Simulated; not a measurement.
Cell and atoms:

```
Si C
1.0
     3.08704    0.00000    0.00000
    -1.54352    2.67346    0.00000
     0.00000    0.00000    5.06642
Si C
2 2
Direct
  0.33333 0.66667 0.49959
  0.66667 0.33333 0.99959
  0.33333 0.66667 0.87541
  0.66667 0.33333 0.37541
```

Interpret the file: composition, symmetry and coordination.

Answer. Composition: SiC. The structure has P6_3mc (No. 186) symmetry and a primitive hexagonal lattice. The structure is of the kind named wurtzite. One cell contains 2 Si, 2 C, 4 atoms in all. Si is linked to four C in a tetrahedral arrangement at 1.89 to 1.90 Å. The C atoms are each bonded to four Si in a tetrahedral arrangement at 1.89 to 1.90 Å. The bonds build a three-dimensional framework.

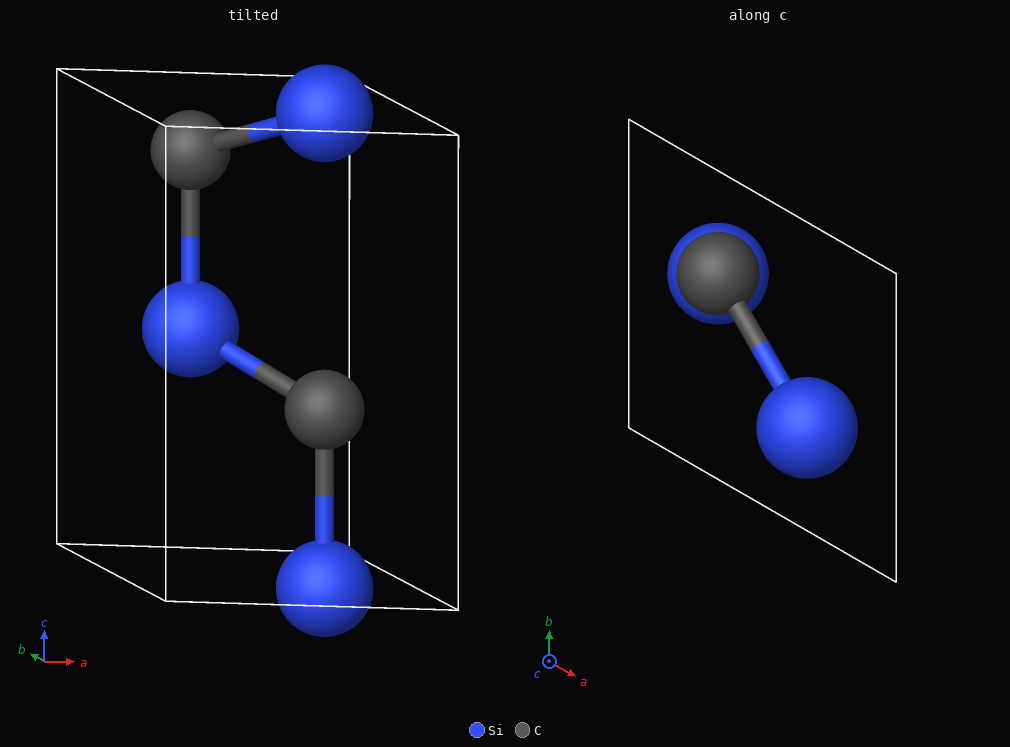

The image is a ball-and-stick drawing of a crystal, viewed slightly off an axis and along the c axis. One conventional unit cell is framed, with atoms on its boundary repeated. Colours: silicon blue, carbon dark grey.

The structure was taken from a structure listed in the Materials Project. It was relaxed with the program, DFT PBE, scalar-relativistic, plane waves, PAW under a constraint or pressure on the cell, so some stress remains.

The run behind this (4 atoms in its input) took 9.9 s on one thread of Intel Xeon 6975P-C (Granite Rapids), with a peak memory of 0.39 GiB. The command was `dft run input.yaml --threads 1 --pin off --max-ram 2560MiB --backend cpu --events-out ev --progress --plain --runs-dir out`. The host was shared with other jobs. The program was a development build.
